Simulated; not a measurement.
## Geometry relaxation, with input and output: ZnO (part 2 of 2)

The same run, continued: ZnO (P6₃mc, 4 atoms in the cell); DFT, r2SCAN, plane waves, PAW, no spin polarisation; cutoff 500 eV, 12×12×4 k-mesh, Fermi–Dirac smearing of 0.02 eV. The structure derives from an entry of the Crystallography Open Database. The geometry comes from this level: PBE.

Geometry of the input (Å; fractional positions):
```
3.2795  0.0000  0.0000
-1.6398  2.8402  0.0000
0.0000  0.0000  5.2932
Zn 0.3333  0.6667  0.5000
Zn 0.6667  0.3333  -0.0000
O  0.6667  0.3333  0.3791
O  0.3333  0.6667  0.8791
```

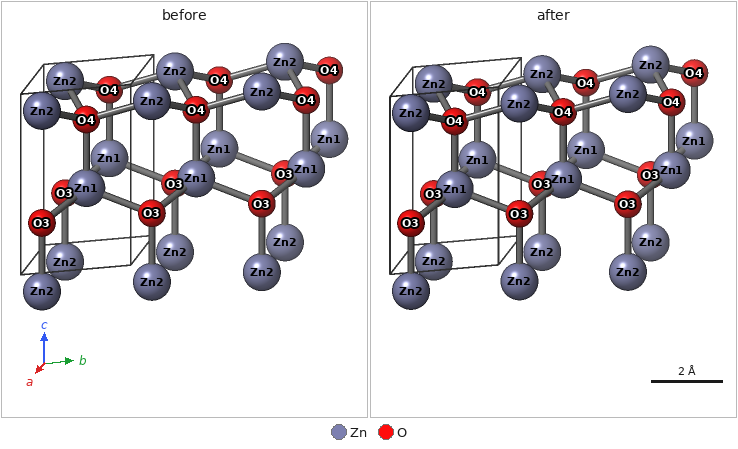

Figure 1. Before (left) and after (right) the relaxation, at one scale (ball-and-stick view of the cell of the calculation, repeated 2 × 3 × 1, seen slightly off an axis). After 3 geometry steps the energy has fallen by 10.1 meV per atom. The largest force component goes from 0.0035 to 0.00099 eV/Å. The pressure goes from −5.84 to 0.00 GPa. The atoms keep their places relative to the cell (all moves are under 0.005 Å). The drawn cell changes as follows: a = b 3.280 → 3.235 Å (−1.3 %), c 5.293 → 5.211 Å (−1.6 %); the volume changes by −4.2 %. Among the contacts that change: Zn1–O3 1.999 → 1.970 Å, Zn1–O4 2.007 → 1.979 Å. The space group stays P6_3mc (No. 186). A last SCF at the same geometry on a re-selected plane-wave basis shifts the energy by +0.3 meV per atom. (Atoms are counted from 1 in the order of the input.)

```
basis re-selected at this cell: Δ(F+E_penalty+E_count) = +1.273e-3 eV, ΔP = -0.000 GPa vs the last step (what re-selecting the basis moved, of the pressure what is left beyond the Pulay correction that the steps carried, after the strain that the cell walked since its last selection, with what the two solves' SCF thresholds leave and, on support functions, any second-order correction that the steps lacked; it is no measure of the basis error at this ecutwfc). This SCF's stress stands 1.52e-3 GPa from its target on what of the cell is left free (relax.cell.stress_tol is 5.00e-2 GPa) and its largest allowed force component is 9.94e-4 eV/Å (relax.f_tol is 5.00e-3 eV/Å): within both
SCF converged after 7 iterations
Free energy (F): -7789.852796 eV
Harris-Foulkes:  -7789.852796 eV  (|F-HF|=3.64e-12)
Internal energy: -7789.852796 eV  (E = F + TS)
E sigma→0 (E₀):  -7789.852796 eV
Fermi energy:    7.597137 eV
--- Per-component energies (eV) ---
  E_band       = 49.661030
  E_kinetic    = 612.816602
  E_local      = -4005.933016  (includes V_loc(G=0)·N_el)
  E_nonlocal   = 1342.601947
  E_hartree    = 1653.186908
  E_xc         = -392.762369
  E_vxc        = -315.764706  (∫ρ·V_xc dr)
  E_paw        = -4029.071142  (= ΣΔE_a)
  E_vpaw       = -909.582670  (= ΣTr[D̂ρ^β])
  E_aug_tail   = 0.001863  (compensation charges beyond the density's cutoff)
  E_vtau       = 19.147013  (kinetic-family band-sum trace: ∫τ·v_τ [+ j·A + Jᵃ·Aᵃ] dr)
  E_ewald      = -2970.264469
  E_core_change = -0.429119  (= ΣΔE_core)
  E_smearing   = -0.000000  (= −TS)
  E_closure    = 0.000000  (closes the sum)
  Σ components = -7789.852796   (vs F -7789.852796, Δ=0.00e0)
--- Forces (eV/Å), atoms counted from 1 ---
  atom   1  Zn     0.00000000     0.00000000     0.00106375
  atom   2  Zn    -0.00000000    -0.00000000     0.00106375
  atom   3  O      0.00000000     0.00000000    -0.00092453
  atom   4  O     -0.00000000    -0.00000000    -0.00092453
  max |Σ_I F_I| component: 2.78e-4 eV/Å
--- Stress (GPa, compression-positive) ---
       -0.001517       0.000000       0.000000
        0.000000      -0.001517      -0.000000
        0.000000      -0.000000       0.000404
  P = ⅓ Tr σ = -0.0009 GPa (-0.009 kbar)
--- Band table (eV; the first three rows and the last of 57) ---
  k-point 0: bands = ["-12.1578", "-11.4583", "1.1135", "1.1135", "1.1703", "1.2393", "1.3201", "1.3201", "2.3810", "2.3810", "2.5890", "2.5890", "2.8642", "6.1542", "6.1542", "6.8731", "6.9692", "6.9692", "8.2069", "12.8565", "15.8019", "20.7366"]
  k-point 1: bands = ["-12.0598", "-11.5654", "1.0303", "1.0703", "1.1318", "1.1318", "1.2766", "1.2766", "2.4215", "2.4215", "2.5699", "2.5699", "3.5079", "5.9762", "6.2760", "6.2760", "6.8527", "6.8527", "9.2976", "12.2724", "16.3342", "20.1117"]
  k-point 2: bands = ["-11.8171", "-11.8171", "0.9334", "0.9334", "1.1919", "1.1919", "1.1919", "1.1919", "2.5060", "2.5060", "2.5060", "2.5060", "4.7199", "4.7199", "6.5670", "6.5670", "6.5670", "6.5670", "10.9082", "10.9082", "17.8131", "17.8131"]
  k-point 56: bands = ["-11.3246", "-11.3246", "1.1380", "1.1380", "1.3441", "1.3441", "1.9229", "1.9229", "2.3871", "2.3871", "2.9041", "2.9041", "3.2179", "3.2179", "4.2269", "4.2269", "5.6800", "5.6800", "15.4976", "15.4976", "15.7012", "15.7012"]
--- Relaxed structure (4 steps of the walk, 4 accepted, 1 SCFs on fresh bases) ---
  F+E_penalty+E_count = -7789.85279612 eV   max|allowed force component| = 9.941e-4 eV/Å   (the final SCF, on the basis selected at the relaxed cell)
  cell:  # Å, volume = 47.2376 Å³
    - [3.2353520103855926, 2.84787128097411e-11, 1.518579891972465e-17]
    - [-1.6176760052174597, 2.801897031164739, -8.300761051495891e-18]
    - [2.450992239344559e-17, -1.3192345226321258e-18, 5.210913550702117]
  atoms:
    - { symbol: Zn, position: [0.33333333333333337, 0.6666666666666666, 0.4996551295000646] }
    - { symbol: Zn, position: [0.6666666666666666, 0.3333333333333333, -0.0003448704999354442] }
    - { symbol: O, position: [0.6666666666666666, 0.3333333333333333, 0.37935487049993555] }
    - { symbol: O, position: [0.33333333333333337, 0.6666666666666666, 0.8793548704999355] }
```

## File rho_z.tsv
```
# z_ang	rho[e/angstrom^3]
# format = dft-planar-average/11
# lattice	3.235352010	0.000000000	0.000000000
# lattice	-1.617676005	2.801897031	-0.000000000
# lattice	0.000000000	-0.000000000	5.210913551
# sites	4
# site	30	-0.000000000	1.867931354	2.603659685
# site	30	1.617676005	0.933965677	-0.001797090
# site	8	1.617676005	0.933965677	1.976785435
# site	8	-0.000000000	1.867931354	4.582242211
0.000000	1.953413e0
0.130273	1.623190e0
0.260546	1.052490e0
0.390819	5.874471e-1
0.521091	3.286201e-1
0.651364	2.054863e-1
0.781637	1.477772e-1
0.911910	1.266146e-1
1.042183	1.327075e-1
1.172456	1.640377e-1
1.302728	2.243073e-1
1.433001	3.247895e-1
1.563274	4.731013e-1
1.693547	6.502835e-1
1.823820	8.164231e-1
1.954093	9.413882e-1
2.084365	1.035396e0
2.214638	1.173516e0
2.344911	1.456816e0
2.475184	1.824300e0
2.605457	1.953413e0
2.735730	1.623190e0
2.866002	1.052490e0
2.996275	5.874471e-1
3.126548	3.286201e-1
3.256821	2.054863e-1
3.387094	1.477772e-1
3.517367	1.266146e-1
3.647639	1.327075e-1
3.777912	1.640377e-1
3.908185	2.243073e-1
4.038458	3.247895e-1
4.168731	4.731013e-1
4.299004	6.502835e-1
4.429277	8.164231e-1
4.559549	9.413882e-1
4.689822	1.035396e0
4.820095	1.173516e0
4.950368	1.456816e0
5.080641	1.824300e0
```

## File v_z.tsv
```
# z_ang	v_es[eV]	v_tot[eV]
# format = dft-planar-average/11
# xc	r2scan
# density_cutoff_ev	2000
# datasets	Zn=:simpson_from_first_knot:soft:shift=0	O=:simpson_from_first_knot:soft:shift=0
# lattice	3.235352010	0.000000000	0.000000000
# lattice	-1.617676005	2.801897031	-0.000000000
# lattice	0.000000000	-0.000000000	5.210913551
# sites	4
# site	30	-0.000000000	1.867931354	2.603659685
# site	30	1.617676005	0.933965677	-0.001797090
# site	8	1.617676005	0.933965677	1.976785435
# site	8	-0.000000000	1.867931354	4.582242211
0.000000	-6.917619e-1	-1.461718e1
0.130273	3.629939e-1	-1.262833e1
0.260546	1.322925e0	-1.059929e1
0.390819	2.677236e0	-7.893752e0
0.521091	4.302232e0	-4.975990e0
0.651364	6.132558e0	-2.070057e0
0.781637	7.968734e0	1.955997e-1
0.911910	9.471813e0	1.997640e0
1.042183	1.027798e1	2.847153e0
1.172456	1.058078e1	2.570268e0
1.302728	1.023909e1	1.520053e0
1.433001	8.778965e0	-9.800928e-1
1.563274	6.841137e0	-3.985692e0
1.693547	4.607827e0	-7.268322e0
1.823820	2.073619e0	-1.053563e1
1.954093	-2.162014e-1	-1.355839e1
2.084365	-1.797779e0	-1.584940e1
2.214638	-2.554785e0	-1.715135e1
2.344911	-2.565516e0	-1.735709e1
2.475184	-1.895317e0	-1.639986e1
2.605457	-6.917619e-1	-1.461718e1
2.735730	3.629939e-1	-1.262833e1
2.866002	1.322925e0	-1.059929e1
2.996275	2.677236e0	-7.893752e0
3.126548	4.302232e0	-4.975990e0
3.256821	6.132558e0	-2.070057e0
3.387094	7.968734e0	1.955997e-1
3.517367	9.471813e0	1.997640e0
3.647639	1.027798e1	2.847153e0
3.777912	1.058078e1	2.570268e0
3.908185	1.023909e1	1.520053e0
4.038458	8.778965e0	-9.800928e-1
4.168731	6.841137e0	-3.985692e0
4.299004	4.607827e0	-7.268322e0
4.429277	2.073619e0	-1.053563e1
4.559549	-2.162014e-1	-1.355839e1
4.689822	-1.797779e0	-1.584940e1
4.820095	-2.554785e0	-1.715135e1
4.950368	-2.565516e0	-1.735709e1
5.080641	-1.895317e0	-1.639986e1
```

## Trajectory as extended XYZ (Å, eV, eV/Å), 5 frames, from step=1 to step=5
```
4
Lattice="3.2795 0.0000 0.0000 -1.6398 2.8402 0.0000 0.0000 0.0000 5.2932" Properties=species:S:1:pos:R:3:forces:R:3 step=1 energy=-7789.81364 pressure_GPa=-5.84
Zn    0.0000    1.8934    2.6464    0.0000   0.0000  -0.0034
Zn    1.6398    0.9467   -0.0002    0.0000   0.0000  -0.0034
O     1.6398    0.9467    2.0064    0.0000   0.0000   0.0035
O     0.0000    1.8934    4.6530    0.0000   0.0000   0.0035
4
Lattice="3.2562 0.0000 0.0000 -1.6281 2.8200 0.0000 0.0000 0.0000 5.2454" Properties=species:S:1:pos:R:3:forces:R:3 step=2 energy=-7789.84524 pressure_GPa=-2.80
Zn    0.0000    1.8800    2.6214    0.0000   0.0000  -0.0045
Zn    1.6281    0.9400   -0.0013    0.0000   0.0000  -0.0045
O     1.6281    0.9400    1.9893    0.0000   0.0000   0.0046
O     0.0000    1.8800    4.6120    0.0000   0.0000   0.0046
4
Lattice="3.2343 0.0000 0.0000 -1.6171 2.8010 0.0000 0.0000 0.0000 5.2068" Properties=species:S:1:pos:R:3:forces:R:3 step=3 energy=-7789.85406 pressure_GPa=0.22
Zn    0.0000    1.8673    2.6014    0.0000   0.0000  -0.0010
Zn    1.6171    0.9337   -0.0020    0.0000   0.0000  -0.0010
O     1.6171    0.9337    1.9754    0.0000   0.0000   0.0012
O     0.0000    1.8673    4.5788    0.0000   0.0000   0.0012
4
Lattice="3.2354 0.0000 0.0000 -1.6177 2.8019 0.0000 0.0000 0.0000 5.2109" Properties=species:S:1:pos:R:3:forces:R:3 step=4 energy=-7789.85407 pressure_GPa=-0.00
Zn    0.0000    1.8679    2.6037    0.0000   0.0000   0.0011
Zn    1.6177    0.9340   -0.0018    0.0000   0.0000   0.0011
O     1.6177    0.9340    1.9768    0.0000   0.0000  -0.0009
O     0.0000    1.8679    4.5822    0.0000   0.0000  -0.0009
4
Lattice="3.2354 0.0000 0.0000 -1.6177 2.8019 0.0000 0.0000 0.0000 5.2109" Properties=species:S:1:pos:R:3:forces:R:3 step=5 energy=-7789.85280 pressure_GPa=-0.00
Zn    0.0000    1.8679    2.6037    0.0000   0.0000   0.0011
Zn    1.6177    0.9340   -0.0018    0.0000   0.0000   0.0011
O     1.6177    0.9340    1.9768    0.0000   0.0000  -0.0009
O     0.0000    1.8679    4.5822    0.0000   0.0000  -0.0009
```

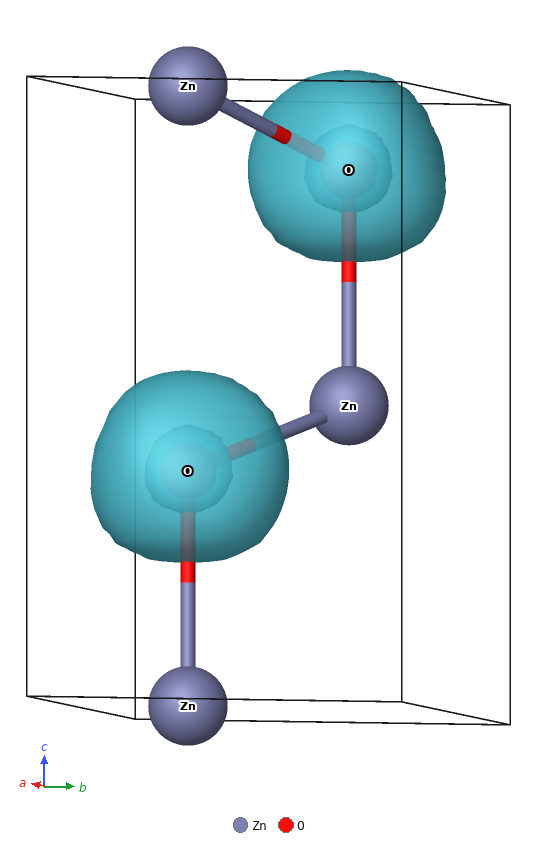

Figure 2. Isosurface of the ELF at 0.7 (cyan), seen at an oblique angle. Only the valence region is drawn (cores and ρ < 0.01 e/Å³ removed). Sticks mark near contacts. The outline is the cell set on symmetry axes. Values along some short contacts: Zn–O (1.97 Å): the ELF is about 0.25 at the midpoint. The plotted fields are those of the smooth pseudo-waves, so they aren't physical inside the PAW spheres.

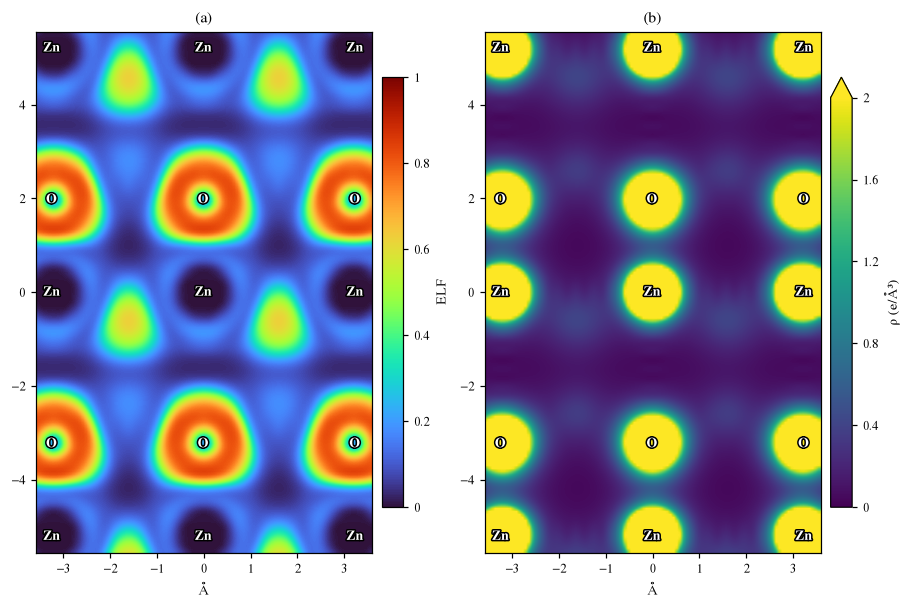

Figure 3. (a) ELF; (b) valence electron density on the (010) plane of the conventional cell. The plane passes through Zn and O nuclei. Zn–O (1.98 Å): the density is about 0.58 e/Å³ at the midpoint; the ELF is about 0.25 at the midpoint. Away from the nuclei the density in this plane falls to 0.04 e/Å³ at its lowest.

The r2SCAN relaxation behind this (4 atoms in its input) took 36 s of wall time on 2 threads of Arm Neoverse V2. Launch command: `dft run input.yaml --threads 2 --pin off --max-ram 4608MiB --backend cpu --events-out ev --progress --plain --runs-dir out`. The host was shared with other jobs. The program was a development build.
